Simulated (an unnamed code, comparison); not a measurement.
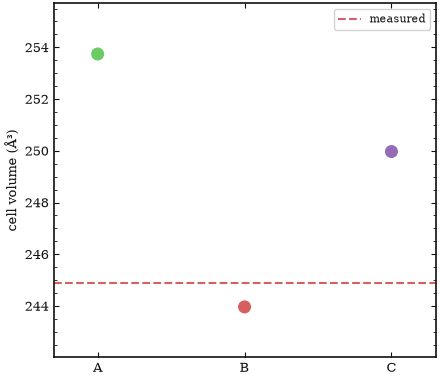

The picture above shows the volume of the conventional cell by several levels of theory beside the measured value for Sr₂NiWO₆ (tetragonal double perovskite), space group I4/m (No. 87). The labels are replaced by letters. In alphabetical order the cases are: PBE; PBE+U; r2SCAN.

Computed with the unnamed code: density functional and related methods for the ideal system with static nuclei, beside a published experiment.

The measurement: powder XRD, Rietveld refinement; solid-state reaction, sintered at 1100 C, minor Sr2WO5 impurity.

### Which letter stands for which level of theory?

A: PBE+U (253.7 Å³); B: r2SCAN (244.0 Å³); C: PBE (250.0 Å³).

Caveats: about the measurement: secondary phase indexed in the refinement; printed volume slightly larger than a²c from the listed lattice parameters; about the measurement and the calculation: same conventional I4/m cell with two formula units; room-temperature powder value against static cell.

Notes kept with the whole set of runs made for this paper; some concern runs or levels that aren't shown here:
- Runs in an order other than the parallel one start from the cell relaxed with parallel moments.
- Several PBE runs start on purpose from the saved state of the run before and warn of a different spin seed; their moments stay within 0.005 μB of the ground state's.
- Several PBE+U runs start on purpose from the saved state of the run before and warn of a different spin seed; their moments stay within 0.005 μB of the ground state's.
- Several r2SCAN runs start on purpose from the saved state of the run before and warn of a different spin seed; their moments stay within 0.005 μB of the ground state's.
- Under +U the open shells can settle in a state that is not the lowest; the run searched for lower states on a coarse mesh only.

Wall times with 20 atoms in the input, where recorded: PBE+U cell relaxation, 22 s on 8 threads of Intel Xeon 6975P-C (Granite Rapids); r2SCAN cell relaxation, 58 s on 8 threads of Intel Xeon Platinum 8375C (Ice Lake); PBE cell relaxation, 64 s on 8 threads of Arm Neoverse V2. Launch command: `dft run input.yaml --threads 8 --pin off --max-ram 22528MiB --backend cpu --events-out ev --progress --plain --runs-dir out`. This isn't a like-for-like benchmark. The hosts were shared, so the times are rough. The unnamed code was a development build.
